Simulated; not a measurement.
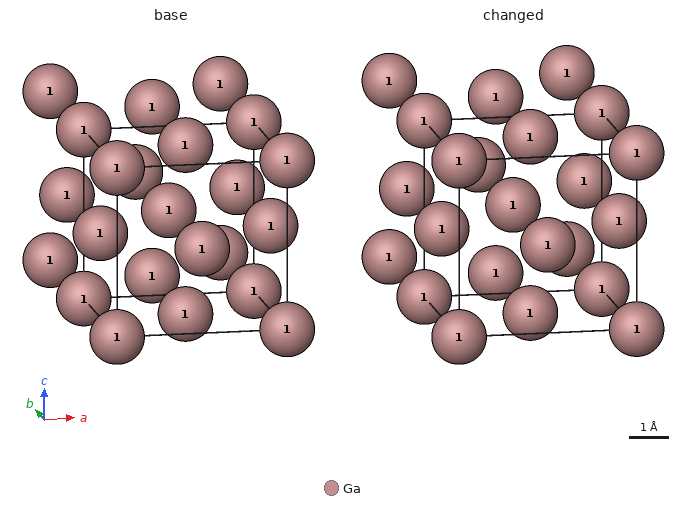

Left: a symmetric starting cell of Ga (made from another compound by putting Ga in place of Tl). Right: the same structure after one change, at the same scale. The picture is a spheres-only view of the conventional cell (4 times the calculation's cell), repeated 1 × 2 × 1 with one cell outlined, seen slightly off an axis. Lengths and directions refer to the drawn axes.

Theory: DFT PBE, scalar-relativistic, plane waves, PAW. Settings: plane-wave cutoff 420 eV; k-point mesh 16 × 16 × 16; occupations gaussian; smearing width 0.1 eV; no spin polarisation.

Q: What was changed?

A: All lengths are scaled by +4.3 % (volume +13.5 %), the atoms keeping their fractional coordinates. No relaxation follows. The starting cell wasn't computed here and needn't be at equilibrium, so the pressure needn't be due to the change alone.

Q: How do the computed properties respond?

A: Near-neighbour distances before and after: Ga–Ga 3.156 → 3.292 Å. The space group stays Fm-3m (No. 225). The pressure is −7.1 GPa (not all of it need come from the change, since the unchanged cell can be under pressure at this level too). All forces vanish by symmetry.

The PBE single point behind this took 7.9 s of wall time on one thread (processor not recorded). The command was `dft run input.yaml --threads 1 --pin off --max-ram 1331MiB --backend cpu --events-out ev --progress --plain --runs-dir out`. The program was a development build.
